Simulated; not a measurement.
## Molecular dynamics of Mg₇O₈ (part 5 of 5)

The same run, continued: Mg₇O₈ (defect cell, 15 atoms in the cell); DFT PBE, scalar-relativistic, plane waves, PAW, no spin polarisation; cutoff 420 eV, 2×2×2 k-mesh, Fermi–Dirac smearing of 0.05 eV. The structure derives from an entry of the Crystallography Open Database. It belongs to a series of runs on one base structure; here: dynamics from the last frame of the run before.

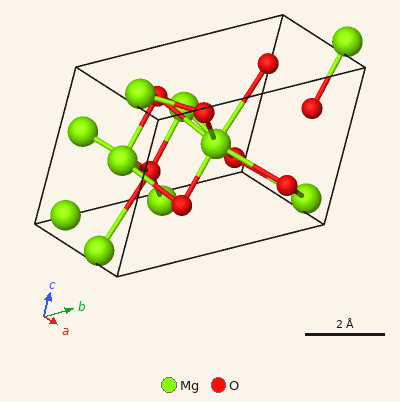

**Figure 1.** The geometry at step 216 of the log (ball-and-stick view of the cell of the calculation, seen slightly off an axis).

Trajectory as extended XYZ, continued:
```
15
Lattice="0.0000 3.9300 3.9300 3.9300 0.0000 3.9300 3.9300 3.9300 0.0000" Properties=species:S:1:pos:R:3:forces:R:3 step=191 time_fs=191.0 energy=-18007.63712 temperature=1972.7
Mg    0.4973    0.5635    0.6910    0.7669   2.4280   0.4711
O     2.2628    2.7730    2.6778    1.9850  -0.3757   0.7857
Mg    2.8133    2.6948    0.8061   -1.0411   4.2019  -2.4839
O     4.3101    4.8265    2.6734    0.7893  -3.7819   0.7331
Mg    2.5088    0.7278    2.6688   -3.1914   0.4919   0.3641
O     4.1455    2.5977    4.7204   -0.2718  -2.8726  -7.4844
Mg    4.3034    2.5279    2.3989    0.6469   4.3254   8.5623
O     6.3087    4.3825    4.8031    6.4302   2.3956  -2.7883
Mg    0.3618    2.7230    2.4303    0.5359  -0.7596   6.7441
O     2.4203    5.0931    4.6820   -2.6704  -9.4324  -1.3123
Mg    2.2355    4.7616    2.6923    3.8003  -0.8041   1.5725
O     4.6828    6.4871    4.7118    0.0135   1.5411  -6.3922
O     4.3475    4.7216    6.3756   -1.0453  -3.5142   4.0794
Mg    4.6790    4.2697    4.6382   -6.6145   4.4657  -4.4782
O     6.2909    6.6315    6.4774   -0.1336   1.6908   1.6269
15
Lattice="0.0000 3.9300 3.9300 3.9300 0.0000 3.9300 3.9300 3.9300 0.0000" Properties=species:S:1:pos:R:3:forces:R:3 step=196 time_fs=196.0 energy=-18010.83595 temperature=3703.5
Mg    0.5193    0.6104    0.6638    0.4878   1.1758   0.8782
O     2.3994    2.8064    2.6880    0.0076  -0.6553   0.4705
Mg    2.7854    2.7710    0.7715   -1.4372  -1.4707  -1.9095
O     4.2994    4.8058    2.7198    0.8894  -3.5171  -0.4429
Mg    2.4288    0.7930    2.7567   -1.3589   0.5191  -0.5677
O     4.0768    2.5303    4.6907    1.0387  -0.2703  -3.1922
Mg    4.3573    2.5223    2.4064    0.3974   4.7331   5.5901
O     6.3708    4.4435    4.8233    1.8363   2.3845  -3.9213
Mg    0.3610    2.6907    2.5473    0.9185   0.3854   2.0933
O     2.3840    5.0469    4.6911   -1.0768  -4.4913  -0.8842
Mg    2.2274    4.7453    2.6361    3.5106   0.0918   2.7745
O     4.6695    6.4342    4.6379   -0.7311   2.1258  -4.1817
O     4.3191    4.7369    6.4190   -0.8218  -4.8221   2.6350
Mg    4.6081    4.2986    4.5581   -3.9807   2.7258  -1.1462
O     6.2677    6.6761    6.4975    0.3203   1.0855   1.8041
15
Lattice="0.0000 3.9300 3.9300 3.9300 0.0000 3.9300 3.9300 3.9300 0.0000" Properties=species:S:1:pos:R:3:forces:R:3 step=201 time_fs=201.0 energy=-18012.38662 temperature=4281.9
Mg    0.5257    0.6636    0.6718    0.7068  -0.6510   0.4966
O     2.5627    2.8528    2.7473   -1.9129  -0.9307  -0.7276
Mg    2.7461    2.8483    0.7199   -1.5005  -6.4264  -0.6639
O     4.3222    4.7547    2.7295    0.4652  -2.3253  -2.4556
Mg    2.3396    0.8753    2.8381    1.1632   0.2416  -1.7080
O     4.0443    2.4552    4.5948    1.8143   2.6878  -0.3045
Mg    4.4116    2.5721    2.4624    0.2352   1.9867   1.6459
O     6.4953    4.4984    4.7658   -2.0772   3.4085  -1.9311
Mg    0.3608    2.6548    2.6693    0.4864   1.4944  -1.6346
O     2.3477    4.9377    4.6802    0.8299  -0.6428  -0.0972
Mg    2.2671    4.7435    2.6131    2.0067   0.3977   2.0468
O     4.6384    6.3886    4.5173   -0.9263   2.0762   0.5252
O     4.2997    4.6942    6.5053    0.0289  -3.0385   0.3119
Mg    4.5204    4.3442    4.4637   -2.5475   1.1584   3.1312
O     6.2394    6.7094    6.5785    1.2278   0.5633   1.3647
15
Lattice="0.0000 3.9300 3.9300 3.9300 0.0000 3.9300 3.9300 3.9300 0.0000" Properties=species:S:1:pos:R:3:forces:R:3 step=206 time_fs=206.0 energy=-18010.78419 temperature=3669.5
Mg    0.5428    0.7125    0.7099    1.4735  -2.1033  -0.0337
O     2.6760    2.8884    2.7796   -3.3950  -1.1540  -1.5625
Mg    2.7038    2.8929    0.6796   -1.2446  -6.6975   0.9138
O     4.3580    4.6651    2.6992   -0.0626   0.0305  -3.7360
Mg    2.2644    0.9632    2.9107    3.1245   0.1313  -2.8022
O     4.0542    2.4306    4.5018    1.8046   4.3693   1.1036
Mg    4.4616    2.6355    2.5522   -0.6505  -0.7657  -1.1856
O     6.6103    4.5713    4.6867   -4.1774   2.5067   1.0015
Mg    0.3441    2.6735    2.7749   -0.4009   1.4563  -6.6750
O     2.3434    4.8257    4.6594    1.9214   0.7447   0.4743
Mg    2.3531    4.7582    2.6327    0.0328   0.0905   0.4900
O     4.6189    6.3580    4.3912   -0.2181   1.3704   6.4932
O     4.2737    4.6109    6.5592    1.1308  -0.6341  -1.1737
Mg    4.4237    4.3937    4.4017   -2.2807   0.2444   6.1276
O     6.2009    6.7038    6.6685    2.9421   0.4106   0.5647
15
Lattice="0.0000 3.9300 3.9300 3.9300 0.0000 3.9300 3.9300 3.9300 0.0000" Properties=species:S:1:pos:R:3:forces:R:3 step=211 time_fs=211.0 energy=-18009.08562 temperature=2604.6
Mg    0.5757    0.7382    0.7773    1.0113  -1.5026  -2.2173
O     2.7100    2.9275    2.8154   -3.1372  -1.6863  -2.2937
Mg    2.6621    2.8709    0.6749   -0.6736  -4.1984   2.4258
O     4.3859    4.6001    2.5836    0.3486   1.3874   0.1631
Mg    2.2317    1.0647    2.9472    3.0216  -0.0097  -3.3589
O     4.0902    2.4907    4.4418    1.7417   3.0586   2.2493
Mg    4.5175    2.6967    2.6078   -1.6706  -2.4126  -2.5882
O     6.6471    4.6220    4.5932   -3.8159   0.2866   3.5845
Mg    0.3287    2.7373    2.8217   -1.3901   0.7003 -10.2388
O     2.3684    4.7665    4.6409    2.0362   1.2088   0.8816
Mg    2.4716    4.7632    2.6519   -1.9647   0.2313  -0.7361
O     4.6567    6.3241    4.3111    0.5301  -0.0237  10.5053
O     4.2633    4.5158    6.6164    1.6523   2.6141  -2.0668
Mg    4.3198    4.4370    4.4031   -1.2848   0.1023   4.7177
O     6.2114    6.6626    6.7668    3.5951   0.2439  -1.0276
15
Lattice="0.0000 3.9300 3.9300 3.9300 0.0000 3.9300 3.9300 3.9300 0.0000" Properties=species:S:1:pos:R:3:forces:R:3 step=216 time_fs=216.0 energy=-18008.90144 temperature=2365.6
Mg    0.6101    0.7494    0.8237    0.1411  -0.4384  -6.7019
O     2.7024    2.9356    2.8377   -2.5333  -0.7809  -2.7407
Mg    2.6407    2.8134    0.7093   -0.6268  -1.4927   2.5818
O     4.4111    4.5816    2.4713    0.5459   1.9577   5.6633
Mg    2.2360    1.1576    2.9324    1.8766  -1.0559  -2.9522
O     4.1428    2.5866    4.4314    1.7880   0.8727   2.8504
Mg    4.5418    2.7482    2.6170   -0.8023  -3.0794  -2.4612
O     6.6182    4.6521    4.5354   -2.1436  -1.2263   4.5261
Mg    0.3098    2.8015    2.7764   -0.2979  -3.4333  -5.6557
O     2.4102    4.7639    4.6478    0.3236   1.3162   1.1059
Mg    2.5630    4.7795    2.6751   -3.3008  -0.3806  -1.5906
O     4.7023    6.3140    4.3450   -0.5982   0.4875   6.1080
O     4.2654    4.4535    6.6360    1.6623   6.7253  -1.8212
Mg    4.1891    4.4714    4.4433    1.6362  -0.0033   3.0181
O     6.2584    6.6088    6.8210    2.3290   0.5316  -1.9301
15
Lattice="0.0000 3.9300 3.9300 3.9300 0.0000 3.9300 3.9300 3.9300 0.0000" Properties=species:S:1:pos:R:3:forces:R:3 step=220 time_fs=220.0 energy=-18009.61868 temperature=2368.4
Mg    0.6360    0.7366    0.8255   -0.4711  -0.1999  -8.5808
O     2.6637    2.9252    2.8257   -1.3817   1.1453  -2.7668
Mg    2.5910    2.7546    0.7467   -0.6964   0.5033   1.8440
O     4.4336    4.6015    2.4343    0.3720   1.8790   7.8186
Mg    2.2696    1.2220    2.9012    1.0343  -2.9801  -1.8767
O     4.1922    2.6491    4.4603    1.8570  -0.2929   2.5368
Mg    4.5633    2.7710    2.6103   -0.5272  -2.8867  -1.6299
O     6.5759    4.6657    4.5269   -1.2393  -1.6498   3.9457
Mg    0.2594    2.8223    2.7067    1.3822  -3.7670  -2.4835
O     2.4393    4.7774    4.6721   -1.9987   1.1470   1.0690
Mg    2.6043    4.7932    2.6820   -3.7579  -1.3670  -1.8666
O     4.7265    6.3241    4.4268   -1.4590   1.3476   2.5436
O     4.3051    4.4839    6.6185    1.4947   6.3188  -0.9615
Mg    4.1101    4.4993    4.4893    4.7230  -0.2953   2.0338
O     6.3150    6.5825    6.8247    0.6682   1.0977  -1.6256
15
Lattice="0.0000 3.9300 3.9300 3.9300 0.0000 3.9300 3.9300 3.9300 0.0000" Properties=species:S:1:pos:R:3:forces:R:3 step=225 time_fs=225.0 energy=-18011.11254 temperature=3634.1
Mg    0.6553    0.7104    0.7473   -1.5160  -0.2774  -4.2881
O     2.5858    2.9428    2.7743   -0.3413   2.4157  -1.7700
Mg    2.5184    2.6919    0.8404   -0.7866   2.6458  -0.7234
O     4.4487    4.6267    2.4786    0.2807   2.1081   3.9837
Mg    2.3114    1.2725    2.8439    0.4852  -5.0465   0.0498
O     4.2832    2.7015    4.5204    1.4132  -0.9334   1.5124
Mg    4.5907    2.7904    2.5890   -0.9128  -2.1888  -0.0678
O     6.5013    4.6569    4.5334   -0.3907  -1.2035   2.6088
Mg    0.1852    2.8351    2.6142    4.0554  -1.0260  -0.8091
O     2.4548    4.8004    4.7249   -4.4566   0.4166   0.7178
Mg    2.6125    4.8032    2.6918   -3.5269  -1.9589  -1.8658
O     4.7548    6.3443    4.5690   -1.8722   1.9274  -0.3270
O     4.3534    4.6146    6.5671    0.7858   2.3297   0.3378
Mg    4.0523    4.5331    4.5637    7.8660  -0.8074   0.5336
O     6.3582    6.5698    6.8114   -1.0832   1.5988   0.1073
15
Lattice="0.0000 3.9300 3.9300 3.9300 0.0000 3.9300 3.9300 3.9300 0.0000" Properties=species:S:1:pos:R:3:forces:R:3 step=230 time_fs=230.0 energy=-18011.57438 temperature=3089.7
Mg    0.6721    0.7150    0.6339   -2.8589  -0.5115  -0.4434
O     2.5059    3.0013    2.7384   -0.0015   0.9258   0.3296
Mg    2.4543    2.6621    0.9441   -0.3012   4.7517  -3.5762
O     4.4697    4.6528    2.5708   -0.3978   1.9164   1.0007
Mg    2.3652    1.2857    2.8069    0.0876  -4.9914   2.1671
O     4.3865    2.7614    4.5826    0.3219  -1.6149  -0.0558
Mg    4.5973    2.7822    2.5663   -1.0262  -0.2482   1.9265
O     6.4183    4.6200    4.5832    0.5091  -0.1652   0.9879
Mg    0.1651    2.8583    2.5147    4.4108  -0.4122   0.7207
O     2.4111    4.8627    4.8130   -1.2931  -1.9690  -0.3963
Mg    2.5809    4.8125    2.6932   -2.0376  -1.5281  -1.3673
O     4.7737    6.3943    4.6912   -1.8316   1.8314  -2.6629
O     4.4024    4.7401    6.5220   -0.1527  -0.1032   1.7928
Mg    4.0666    4.5634    4.6612    5.7408   0.0512  -1.5189
O     6.3739    6.5716    6.8059   -1.1695   2.0671   1.0954
15
Lattice="0.0000 3.9300 3.9300 3.9300 0.0000 3.9300 3.9300 3.9300 0.0000" Properties=species:S:1:pos:R:3:forces:R:3 step=235 time_fs=235.0 energy=-18010.90741 temperature=2647.3
Mg    0.6440    0.7264    0.5301   -2.0036  -0.4754   1.9480
O     2.4476    3.0680    2.6887    0.4346  -2.0822   3.3374
Mg    2.4045    2.6806    1.0111    0.5735   4.2836  -6.1074
O     4.4711    4.7451    2.6771   -0.9466   0.7117  -0.0620
Mg    2.4051    1.2416    2.7883   -0.1958  -2.8898   4.1954
O     4.4616    2.8170    4.6414   -0.8344  -2.1679  -2.5804
Mg    4.5863    2.7912    2.5761   -1.2710   1.6594   3.0704
O     6.3657    4.5849    4.6498    1.3826   0.9962  -0.5981
Mg    0.1892    2.8860    2.4362    2.5280  -1.0092   3.2266
O     2.3776    4.9035    4.9428    0.5858  -3.6184  -2.6615
Mg    2.5328    4.8144    2.6773   -0.3812   0.0823  -0.5704
O     4.7765    6.4518    4.7593   -1.6830   1.9987  -3.9420
O     4.4702    4.8127    6.5109   -1.3475  -1.1057   2.4932
Mg    4.1339    4.6053    4.7191    2.9090   1.1285  -2.9821
O     6.3648    6.5806    6.7981    0.2497   2.4882   1.2330
15
Lattice="0.0000 3.9300 3.9300 3.9300 0.0000 3.9300 3.9300 3.9300 0.0000" Properties=species:S:1:pos:R:3:forces:R:3 step=240 time_fs=240.0 energy=-18010.73121 temperature=2776.3
Mg    0.5782    0.7444    0.4701   -0.6210  -0.3882   4.0148
O     2.4171    3.0674    2.6785    0.9079  -2.5405   4.5961
Mg    2.3783    2.7150    1.0197    1.6013   0.9799  -6.1877
O     4.4598    4.8859    2.7842   -1.3750  -0.7222  -0.8963
Mg    2.4339    1.1392    2.8284   -0.5358  -1.0947   4.3686
O     4.5143    2.8612    4.6529   -2.0517  -2.4289  -3.9535
Mg    4.5571    2.8083    2.5886   -1.4799   2.7919   2.9105
O     6.3485    4.5474    4.7106    2.0409   2.1902  -1.4453
Mg    0.2283    2.8991    2.3922    0.6436  -1.2803   4.9174
O     2.3580    4.8700    5.0419    0.9015  -2.4845  -4.6194
Mg    2.4514    4.8264    2.6533    1.5876   0.8099   0.4151
O     4.7799    6.5246    4.7611   -1.7466   2.0606  -3.4388
O     4.5062    4.8724    6.5352   -2.5160  -1.7991   1.4790
Mg    4.2285    4.6533    4.7328    0.9586   1.6963  -2.8160
O     6.3383    6.6271    6.8310    1.6846   2.2097   0.6555
```

This output came from the following input.

Input file:
```yaml
crystal:
  lattice:
    - [0.0, 3.93, 3.93]
    - [3.93, 0.0, 3.93]
    - [3.93, 3.93, 0.0]
  atoms:
    - { symbol: Mg, position: [0.00906379, 0.00491104, -0.00466526] }
    - { symbol: O, position: [0.32037786, 0.16768854, 0.31908665] }
    - { symbol: Mg, position: [-0.03677959, -0.00697033, 0.64062362] }
    - { symbol: O, position: [0.31966334, 0.27397639, 0.85235674] }
    - { symbol: Mg, position: [0.01060648, 0.50540645, 0.02243249] }
    - { symbol: O, position: [0.27313805, 0.85843634, 0.20307623] }
    - { symbol: Mg, position: [0.0286512, 0.53265345, 0.5134042] }
    - { symbol: O, position: [0.31666878, 0.84507023, 0.85309097] }
    - { symbol: Mg, position: [0.57230948, 0.00103374, 0.01099034] }
    - { symbol: O, position: [0.89067108, 0.1805258, 0.29200457] }
    - { symbol: Mg, position: [0.56336968, 0.03348968, 0.57105102] }
    - { symbol: O, position: [0.84855084, 0.26025322, 0.85402749] }
    - { symbol: O, position: [0.85716256, 0.761383, 0.26230129] }
    - { symbol: Mg, position: [0.57292837, 0.59011412, 0.61367222] }
    - { symbol: O, position: [0.83385788, 0.79073897, 0.83608441] }
basis:
  ecutwfc: 420.0
kpoints:
  mp_grid: { grid: [2, 2, 2] }
hamiltonian:
  xc: pbe
scf:
  occupations: { method: fermi_dirac, width: 0.05 }
  lower_state_search: "off"
md:
  timestep: 1
  n_steps: 240
  ensemble: nvt_langevin
  temperature: 2400.0
  initial_velocities: maxwell_boltzmann
  seed: 491388
  friction: 0.02
```

Command:
```bash
dft run input.yaml --threads 1 --pin off --max-ram 3072MiB --backend cpu --events-out ev --progress --plain --runs-dir out
```

Key numbers:

| quantity | value |
| --- | --- |
| outcome | finished |
| mean temperature over the second half | 3310 K |
| trajectory | 240 steps, 240 fs |
| ensemble | nvt_langevin |
| temperature in the input | 2400.0 K |
| time step | 1 fs |
| electrons treated | 118 |
| potential energy (free energy of the electrons) (last step) | −18010.7312 eV |
| Fermi energy (last step) | 9.487 eV |
| largest force (length of the vector) (last step) | 6.466 eV/Å |
| hardware | 1 thread of an x86-64 CPU, shared host |
| wall time | 12 min |
| peak memory | 0.59 GiB |

Remarks:

The k-point mesh may be coarse for a cell of this size, so the results may not be converged. So short a trajectory is not equilibrated. The logged temperature at the start can lie below the typed one, since it is counted over all degrees of freedom. The mean temperature stays far from the 2400 K of the thermostat over the second half: the run isn't equilibrated.
